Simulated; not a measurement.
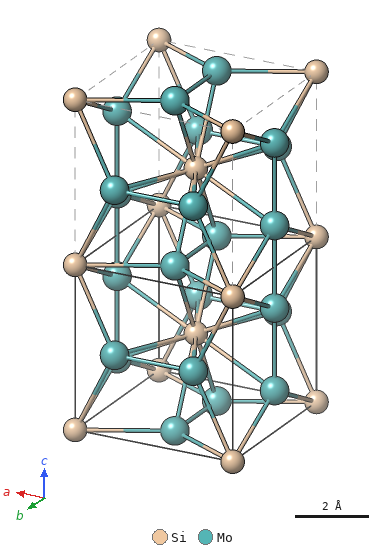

Ball-and-stick drawing of the structure, looking from a general direction. Solid lines give the conventional unit cell, repeated here 1×1×2 times. Cell: a = 4.893 Å, b = 4.893 Å, c = 4.893 Å, α = 90.00°, β = 90.00°, γ = 90.00°.

It has the composition SiMo3. Symmetry: Pm-3n (No. 223), primitive cubic lattice. The structure is of the kind named Cr₃Si (A15) type. Cell content 2 Si, 6 Mo; Z = 2. Every Si atom has twelve Mo at about 2.7 Å as neighbours. The Mo atoms are each bonded to four Si and two Mo (about 2.7 Å to Si, 2.4 Å to Mo). Some metal-metal contacts may not be counted. The bonds build a three-dimensional framework.

Provenance: a structure as deposited in the Crystallography Open Database. The atoms were relaxed in a fixed cell with the program, DFT, PBE, plane-wave PAW, scalar-relativistic.

Cost: the run behind this (8 atoms in its input) took 15 s on one thread of Intel Xeon 6975P-C (Granite Rapids), with a peak memory of 0.64 GiB. The host was shared, so the time is rough. The program was a development build.
